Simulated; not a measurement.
## EuNbO₃: geometry relaxation (part 1 of 3)

System: EuNbO₃ (I4/mcm, 10 atoms in the cell).
Method: DFT PBE+U, scalar-relativistic, plane waves, PAW, Ueff = 6 eV on Eu f, spin-polarised.

The structure derives from an entry of the Crystallography Open Database. Figures and captions count atoms from 1; the log counts them from 0 in places.

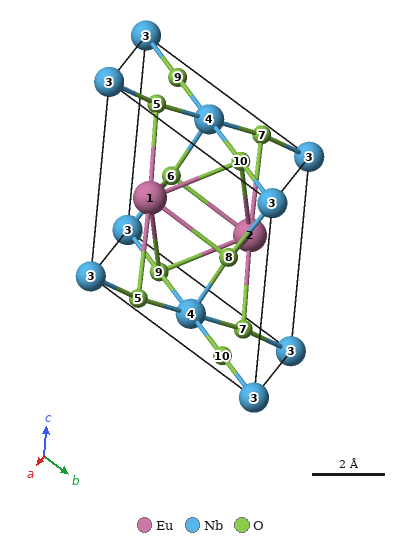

**Figure 1.** The starting structure (ball-and-stick view of the cell of the calculation, seen slightly off an axis; atoms are numbered from 1 in the order of the input). An atom can appear more than once, as a periodic image.

## Input
```yaml
crystal:
  lattice:
    - [-2.85289685, 2.85289685, 4.03907466]
    - [2.85289685, -2.85289685, 4.03907466]
    - [2.85289685, 2.85289685, -4.03907466]
  atoms:
    - { symbol: Eu, position: [0.75, 0.25, 0.5], spin: 7.53 }
    - { symbol: Eu, position: [0.25, 0.75, 0.5], spin: 7.53 }
    - { symbol: Nb, position: [0.0, 0.0, 0.0] }
    - { symbol: Nb, position: [0.5, 0.5, 0.0] }
    - { symbol: O, position: [0.735, 0.235, 0.97] }
    - { symbol: O, position: [0.235, 0.265, 0.5] }
    - { symbol: O, position: [0.265, 0.765, 0.03] }
    - { symbol: O, position: [0.765, 0.735, 0.5] }
    - { symbol: O, position: [0.25, 0.25, 0.0] }
    - { symbol: O, position: [0.75, 0.75, 0.0] }
basis:
  ecutwfc: 420
kpoints:
  mp_grid: { grid: [8, 8, 8] }
hamiltonian:
  xc: pbe
  hubbard: { sites: [{ species: Eu, l: f, u_eff: 6.0 }] }
scf:
  occupations: { method: gaussian, width: 0.05 }
  lower_state_search: "off"
output:
  forces: true
  stress: true
  eigenvalues: true
  populations: true
  hubbard: { sites: [{ species: Eu, l: f }] }
  write_density: true
  write_potential: true
  elf: true
  volumetric_format: npy
magnetization:
  spin_polarized: true
relax:
  adjacent_minimum: "off"
  f_tol: 0.005
  max_steps: 80
  cell: { stress_tol: 0.05 }
```

Launched with:
```bash
dft run input.yaml --threads 8 --pin off --max-ram 14336MiB --backend cpu --events-out ev --progress --plain --runs-dir out
```

## What the program printed
```
Eu: projections on atomic orbitals take those of the free atom [Kr 4d10] 4f7 5s2 5p6 5d0 6s2, of charge +0.00 (hamiltonian.pseudopotentials.projection_atoms); the dataset's partial waves leave at most 1.0e-3 of an orbital's norm unspanned inside its sphere
Nb: projections on atomic orbitals take those of the free atom [Ar 3d10] 4s2 4p6 4d4 5s1, of charge +0.00 (hamiltonian.pseudopotentials.projection_atoms); the dataset's partial waves leave at most 4.9e-6 of an orbital's norm unspanned inside its sphere
O: projections on atomic orbitals take those of the free atom [He] 2s2 2p4, of charge +0.00 (hamiltonian.pseudopotentials.projection_atoms); the dataset's partial waves leave at most 1.9e-8 of an orbital's norm unspanned inside its sphere
Engine: dft, aarch64-unknown-linux-gnu
Pseudopotentials: kind: paw
Pseudopotential: Eu, paw, valence charge 17, recommended cutoff 420 eV (normal), Eu.paw
Pseudopotential: Nb, paw, valence charge 13, recommended cutoff 420 eV (normal), Nb.paw
Pseudopotential: O, paw, valence charge 6, recommended cutoff 420 eV (normal), O.paw
Functional definition: PBE
  parameter kappa = 0.804
  parameter beta = 0.06672455060314922
  exchange = pbe_x(kappa = kappa, mu = beta*pi^2/3)
  correlation = pbe_c(beta = beta)
Crystal: 10 atoms, lattice volume = 131.496 Å³
Basis set: ecut = 420 eV, 2637 PW (Γ), exchange–correlation on 80×80×80 points (8 copies of the dense FFT grid, shifted against one another)
Bands: 67, of which v1, the nominal top of the filled ones, is band 48 counted from 1 (47 counted from 0)
Symmetry: 16 space group operations
Space group: I4/mcm (ITA 140), of the structure as read, at distance tolerance 5.1e-5 Å
Magnetic group: BNS 140.541 (UNI 1201), of the structure as read, at distance tolerance 5.1e-5 Å
k-points: 59 of 512
Non-local potential: Eu, projectors of the file, l = 0: 3, l = 1: 2, l = 2: 2, l = 3: 3
Non-local potential: Nb, projectors of the file, l = 0: 3, l = 1: 2, l = 2: 2, l = 3: 1
Non-local potential: O, projectors of the file, l = 0: 2, l = 1: 2, l = 2: 1
PAW form: soft (Blöchl's): semilocal exchange-correlation on the pseudo side does not see the compensation charge
PAW one-centre angular grid: Eu, 590 points (default); XC on 64 Gauss nodes
PAW one-centre angular grid: Nb, 590 points (default); XC on 64 Gauss nodes
PAW one-centre angular grid: O, 110 points (default); XC on 64 Gauss nodes
Initial density: superposition of atomic densities (chi_scale 0.1, normalization cell, long waves kept (reshape's long-wave potential 0.01 eV rms))
Starting moments: Σ|m| = 15.06 μB on 2 of 10 sites
Initial wavefunctions: pseudopotential atomic-orbital guess
Functional: x = pbe(κ = 0.804, μ = 0.2195149727645171), c = pbe(β = 0.06672455060314922)
SCF iter   1: F=—  HF=-30051.598971 eV  |F-HF|=—  |Δ(HF+E_count)|=         —  Δρ=2.37e-1 (↑2.37e-1 ↓1.88e-1)  dr2=9.73e0  dr2_m=5.25e1  M=14.042 μB ∫|m|=14.448 μB  β_m=1.00  ethr=3.10e-3  ⟨swp⟩=5.6  Hψ=27692  notcnv=0  defer=5
preconditioner: auto → Kerker (q_TF=auto, 2.589 Å⁻¹)  [metal: Δε(μ)=0.009 eV  Ē_g=13.752 eV  σ=0.050 eV  W_gap=0.11  n_scr=50 (ndim 8)  ℏωp=28.2 eV  f_vac=0.000  D(μ)=1.52/eV (n_scr^D=8)]
spin=Collinear: Kerker preconditioning applied to the charge; magnetization (m = ρ↑ − ρ↓) channel mixes plain (no charge-response kernel on spin).
SCF iter   2: F=—  HF=-30038.978378 eV  |F-HF|=—  |Δ(HF+E_count)|=    1.26e1  Δρ=4.60e-2 (↑4.60e-2 ↓2.69e-2)  dr2=3.21e0  dr2_m=9.31e-1  M=14.006 μB ∫|m|=14.245 μB  β_m=1.00  ethr=3.10e-3  ⟨swp⟩=3.0  Hψ=19583  notcnv=0  defer=815
preconditioner: auto → Resta (q_TF=auto, 2.589 Å⁻¹)  ε∞=5.4  [insulator: Δε(μ)=0.111 eV  Ē_g=13.490 eV  σ=0.050 eV  W_gap=0.73  n_scr=50 (ndim 8)  ℏωp=28.2 eV  f_vac=0.000  D(μ)=1.37/eV (n_scr^D=8)  ε∞_Penn≈5.4]
spin=Collinear: Resta preconditioning applied to the charge; magnetization (m = ρ↑ − ρ↓) channel mixes plain (no charge-response kernel on spin).
SCF iter   3: F=—  HF=-30043.331386 eV  |F-HF|=—  |Δ(HF+E_count)|=    4.35e0  Δρ=1.53e-2 (↑1.53e-2 ↓1.31e-2)  dr2=8.02e-1  dr2_m=2.10e-2  M=14.010 μB ∫|m|=14.203 μB  β_m=1.00  ethr=3.10e-3  ⟨swp⟩=2.9  Hψ=12296  notcnv=0  defer=815
SCF iter   4: F=—  HF=-30048.668692 eV  |F-HF|=—  |Δ(HF+E_count)|=    5.34e0  Δρ=5.42e-3 (↑4.44e-3 ↓5.42e-3)  dr2=5.14e-2  dr2_m=1.10e-2  M=14.022 μB ∫|m|=14.218 μB  β_m=0.30  ethr=8.35e-4  ⟨swp⟩=3.4  Hψ=16996  notcnv=0  defer=795
SCF iter   5: F=—  HF=-30051.918794 eV  |F-HF|=—  |Δ(HF+E_count)|=    3.25e0  Δρ=5.95e-3 (↑3.03e-3 ↓5.95e-3)  dr2=3.34e-2  dr2_m=1.63e-2  M=14.024 μB ∫|m|=14.213 μB  β_m=0.30  ethr=5.35e-5  ⟨swp⟩=2.5  Hψ=14584  notcnv=0  defer=800
Mixer restart at iter 5: flushing history
spin-set hold released at iteration 5 (site moments contracting): the magnetisation degrees of freedom join the quasi-Newton model from the next iteration; the mixer history was flushed
SCF iter   6: F=—  HF=-30053.229548 eV  |F-HF|=—  |Δ(HF+E_count)|=    1.31e0  Δρ=5.83e-3 (↑2.89e-3 ↓5.83e-3)  dr2=2.20e-2  dr2_m=1.87e-2  M=14.024 μB ∫|m|=14.209 μB  β_m=0.63  ethr=3.48e-5  ⟨swp⟩=2.5  Hψ=12762  notcnv=0  defer=800
SCF iter   7: F=—  HF=-30054.677000 eV  |F-HF|=—  |Δ(HF+E_count)|=    1.45e0  Δρ=2.95e-3 (↑2.95e-3 ↓1.58e-3)  dr2=3.08e-3  dr2_m=6.00e-3  M=14.024 μB ∫|m|=14.201 μB  β_m=0.77  ethr=2.30e-5  ⟨swp⟩=3.1  Hψ=17733  notcnv=0  defer=800
SCF iter   8: F=—  HF=-30054.680922 eV  |F-HF|=—  |Δ(HF+E_count)|=   3.92e-3  Δρ=6.50e-4 (↑5.68e-4 ↓6.50e-4)  dr2=1.37e-3  dr2_m=4.79e-5  M=14.025 μB ∫|m|=14.206 μB  β_m=0.68  ethr=3.21e-6  ⟨swp⟩=2.5  Hψ=14269  notcnv=0  defer=799
SCF iter   9: F=—  HF=-30054.680324 eV  |F-HF|=—  |Δ(HF+E_count)|=   5.98e-4  Δρ=2.54e-4 (↑2.54e-4 ↓1.62e-4)  dr2=1.16e-4  dr2_m=3.46e-5  M=14.025 μB ∫|m|=14.205 μB  β_m=0.72  ethr=1.43e-6  ⟨swp⟩=2.1  Hψ=13639  notcnv=0  defer=799
SCF iter  10: F=—  HF=-30054.680391 eV  |F-HF|=—  |Δ(HF+E_count)|=   6.69e-5  Δρ=5.76e-5 (↑5.65e-5 ↓5.76e-5)  dr2=1.99e-5  dr2_m=1.75e-7  M=14.025 μB ∫|m|=14.205 μB  β_m=0.86  ethr=1.21e-7  ⟨swp⟩=2.0  Hψ=10872  notcnv=0  defer=799
SCF iter  11: F=—  HF=-30054.680412 eV  |F-HF|=—  |Δ(HF+E_count)|=   2.14e-5  Δρ=5.02e-5 (↑5.01e-5 ↓5.02e-5)  dr2=1.18e-5  dr2_m=6.90e-9  M=14.025 μB ∫|m|=14.206 μB  β_m=0.71  ethr=2.08e-8  ⟨swp⟩=2.0  Hψ=12305  notcnv=0  defer=799
SCF iter  12: F=—  HF=-30054.680411 eV  |F-HF|=—  |Δ(HF+E_count)|=   1.17e-6  Δρ=8.71e-6 (↑6.56e-6 ↓8.71e-6)  dr2=2.03e-7  dr2_m=1.34e-8  M=14.025 μB ∫|m|=14.206 μB  β_m=0.78  ethr=1.22e-8  ⟨swp⟩=2.0  Hψ=10197  notcnv=0  defer=799
SCF iter  13: F=-30054.680411 eV  HF=-30054.680411 eV  |F-HF|=1.29e-8  |Δ(HF+E_count)|=   7.78e-8  Δρ=1.83e-6 (↑1.54e-6 ↓1.83e-6)  dr2=1.04e-8  dr2_m=5.00e-10  M=14.025 μB ∫|m|=14.206 μB  ethr=1.04e-10  ⟨swp⟩=19.8  Hψ=63053  notcnv=0
SCF 1 converged in 13 iterations: F = -30054.680411 eV  dr2 = 1.04e-8
  greatest PAW one-centre occupation: 1.000 electrons in one spin orbital (limit 2), on the Eu atom at site 1 (counted from 0), in its partial waves of l = 0
relax step   1: F+E_penalty+E_count = -30054.68041128 eV  Δ(F+E_penalty+E_count) = +0.000e0 eV  max|allowed force component| = 3.939e-2 eV/Å  Δτ_max = 0.0000 Å  P = +3.360 GPa  Ω = 131.496 Å³  (13 SCF iters, dr2 threshold 1.00e-7 eV, accepted)
Crystal: 10 atoms, lattice volume = 134.488 Å³
Basis set: ecut = 420 eV, 2685 PW (Γ), exchange–correlation on 80×80×80 points (8 copies of the dense FFT grid, shifted against one another)
Initial density: handed on by an earlier stage of this run
Starting moments: Σ|m| = 15.06 μB on 2 of 10 sites; this step starts from the density that it was given
Initial wavefunctions: those handed on with the density
iter 1 solved again at ethr=9.82e-6 eV; its pass at ethr=3.10e-3 eV (dr2=9.42e-3 eV) is discarded
SCF iter   1: F=—  HF=-30054.688957 eV  |F-HF|=—  |Δ(HF+E_count)|=         —  Δρ=3.69e-3 (↑3.69e-3 ↓3.11e-3)  dr2=9.24e-3  dr2_m=1.15e-2  M=14.022 μB ∫|m|=14.196 μB  β_m=0.30  ethr=9.82e-6  ⟨swp⟩=2.3  Hψ=43460  notcnv=0  defer=3
preconditioner: auto → Kerker (q_TF=auto, 2.579 Å⁻¹)  [metal: Δε(μ)=0.042 eV  Ē_g=13.359 eV  σ=0.050 eV  W_gap=0.39  n_scr=50 (ndim 8)  ℏωp=27.9 eV  f_vac=0.004  D(μ)=1.26/eV (n_scr^D=0)]
spin=Collinear: Kerker preconditioning applied to the charge; magnetization (m = ρ↑ − ρ↓) channel mixes plain (no charge-response kernel on spin).
SCF iter   2: F=—  HF=-30054.690261 eV  |F-HF|=—  |Δ(HF+E_count)|=   1.30e-3  Δρ=2.56e-3 (↑2.56e-3 ↓2.15e-3)  dr2=3.02e-3  dr2_m=6.04e-3  M=14.022 μB ∫|m|=14.199 μB  β_m=0.58  ethr=9.62e-6  ⟨swp⟩=2.2  Hψ=10568  notcnv=0  defer=1
SCF iter   3: F=—  HF=-30054.693061 eV  |F-HF|=—  |Δ(HF+E_count)|=   2.80e-3  Δρ=5.57e-4 (↑5.57e-4 ↓4.99e-4)  dr2=3.47e-4  dr2_m=2.66e-4  M=14.024 μB ∫|m|=14.204 μB  β_m=0.61  ethr=3.15e-6  ⟨swp⟩=2.0  Hψ=13312  notcnv=0
SCF iter   4: F=—  HF=-30054.693226 eV  |F-HF|=—  |Δ(HF+E_count)|=   1.65e-4  Δρ=8.52e-5 (↑8.52e-5 ↓8.27e-5)  dr2=3.41e-5  dr2_m=9.16e-7  M=14.024 μB ∫|m|=14.205 μB  β_m=0.81  ethr=3.62e-7  ⟨swp⟩=2.0  Hψ=12008  notcnv=0
SCF iter   5: F=—  HF=-30054.693251 eV  |F-HF|=—  |Δ(HF+E_count)|=   2.47e-5  Δρ=2.26e-5 (↑2.26e-5 ↓2.15e-5)  dr2=3.99e-6  dr2_m=3.95e-8  M=14.024 μB ∫|m|=14.206 μB  β_m=0.90  ethr=3.55e-8  ⟨swp⟩=2.1  Hψ=12444  notcnv=0
iter 6 did not close the SCF: its close was put off until two iterations running show no level that it waits for move by more than its bar (scf_convergence_deferred on its scf_iter line)
SCF iter   6: F=-30054.693254 eV  HF=-30054.693254 eV  |F-HF|=3.76e-7  |Δ(HF+E_count)|=   2.96e-6  Δρ=1.23e-5 (↑1.23e-5 ↓1.17e-5)  dr2=7.35e-7  dr2_m=3.53e-9  M=14.024 μB ∫|m|=14.206 μB  β_m=0.90  ethr=1.04e-9  ⟨swp⟩=17.5  Hψ=71794  notcnv=0
iter 7 did not close the SCF: its close was put off until two iterations running show no level that it waits for move by more than its bar (scf_convergence_deferred on its scf_iter line)
SCF iter   7: F=-30054.693254 eV  HF=-30054.693254 eV  |F-HF|=1.27e-7  |Δ(HF+E_count)|=   3.77e-8  Δρ=7.15e-6 (↑7.11e-6 ↓7.15e-6)  dr2=2.22e-7  dr2_m=8.59e-10  M=14.024 μB ∫|m|=14.206 μB  β_m=0.88  ethr=7.66e-10  ⟨swp⟩=7.8  Hψ=52880  notcnv=0
SCF iter   8: F=-30054.693254 eV  HF=-30054.693254 eV  |F-HF|=1.23e-8  |Δ(HF+E_count)|=   1.11e-8  Δρ=2.52e-6 (↑2.46e-6 ↓2.52e-6)  dr2=3.14e-8  dr2_m=3.18e-10  M=14.024 μB ∫|m|=14.206 μB  ethr=2.31e-10  ⟨swp⟩=7.2  Hψ=48813  notcnv=0
the search or the solves at the SCF's close seem to have found levels that the self-consistency loop had missed (the run counts 3). By its estimate they hold under 1e-12 electrons; where the run keeps them, the occupations were computed again with them
SCF 2 converged in 8 iterations: F = -30054.693254 eV  dr2 = 3.14e-8
[... from here on the iterations of each SCF are left out, up to the last one ...]
relax step   2: F+E_penalty+E_count = -30054.69325411 eV  Δ(F+E_penalty+E_count) = -1.284e-2 eV  max|allowed force component| = 2.753e-2 eV/Å  Δτ_max = 0.0076 Å  P = -0.890 GPa  Ω = 134.488 Å³  energy of the carried Pulay correction = -1.095e-2 eV  (8 SCF iters, dr2 threshold 1.00e-6 eV, accepted)
Crystal: 10 atoms, lattice volume = 133.865 Å³
Basis set: ecut = 420 eV, 2669 PW (Γ), exchange–correlation on 80×80×80 points (8 copies of the dense FFT grid, shifted against one another)
preconditioner: auto → Kerker (q_TF=auto, 2.581 Å⁻¹)  [metal: Δε(μ)=0.018 eV  Ē_g=13.402 eV  σ=0.050 eV  W_gap=0.19  n_scr=50 (ndim 8)  ℏωp=28.0 eV  f_vac=0.003  D(μ)=1.21/eV (n_scr^D=0)]
spin=Collinear: Kerker preconditioning applied to the charge; magnetization (m = ρ↑ − ρ↓) channel mixes plain (no charge-response kernel on spin).
SCF 3 converged in 5 iterations: F = -30054.699390 eV  dr2 = 6.00e-7
relax step   3: F+E_penalty+E_count = -30054.69938980 eV  Δ(F+E_penalty+E_count) = -6.136e-3 eV  max|allowed force component| = 3.011e-2 eV/Å  Δτ_max = 0.0119 Å  P = -0.098 GPa  Ω = 133.865 Å³  energy of the carried Pulay correction = -8.694e-3 eV  (5 SCF iters, dr2 threshold 1.00e-6 eV, accepted)
Crystal: 10 atoms, lattice volume = 133.597 Å³
Basis set: ecut = 420 eV, 2653 PW (Γ), exchange–correlation on 80×80×80 points (8 copies of the dense FFT grid, shifted against one another)
preconditioner: auto → Kerker (q_TF=auto, 2.582 Å⁻¹)  [metal: Δε(μ)=0.037 eV  Ē_g=13.405 eV  σ=0.050 eV  W_gap=0.40  n_scr=50 (ndim 8)  ℏωp=28.0 eV  f_vac=0.003  D(μ)=1.43/eV (n_scr^D=8)]
spin=Collinear: Kerker preconditioning applied to the charge; magnetization (m = ρ↑ − ρ↓) channel mixes plain (no charge-response kernel on spin).
the search or the solves at the SCF's close seem to have found levels that the self-consistency loop had missed (the run counts 1). By its estimate they hold under 1e-12 electrons; where the run keeps them, the occupations were computed again with them
SCF 4 converged in 12 iterations: F = -30054.709675 eV  dr2 = 4.32e-11
relax step   4: F+E_penalty+E_count = -30054.70967464 eV  Δ(F+E_penalty+E_count) = -1.028e-2 eV  max|allowed force component| = 1.858e-2 eV/Å  Δτ_max = 0.0622 Å  P = -0.045 GPa  Ω = 133.597 Å³  energy of the carried Pulay correction = -7.718e-3 eV  (12 SCF iters, accepted)
Crystal: 10 atoms, lattice volume = 133.417 Å³
preconditioner: auto → Kerker (q_TF=auto, 2.583 Å⁻¹)  [metal: Δε(μ)=0.029 eV  Ē_g=13.404 eV  σ=0.050 eV  W_gap=0.32  n_scr=50 (ndim 8)  ℏωp=28.0 eV  f_vac=0.003  D(μ)=1.59/eV (n_scr^D=8)]
spin=Collinear: Kerker preconditioning applied to the charge; magnetization (m = ρ↑ − ρ↓) channel mixes plain (no charge-response kernel on spin).
SCF 5 converged in 10 iterations: F = -30054.712393 eV  dr2 = 1.09e-9
```

The PBE+U cell relaxation behind this (10 atoms in its input) took 3.3 min (wall time) on 8 threads of Arm Neoverse N1, with a peak memory of 1.6 GiB. The host was shared, so the time is rough. The program was a development build.
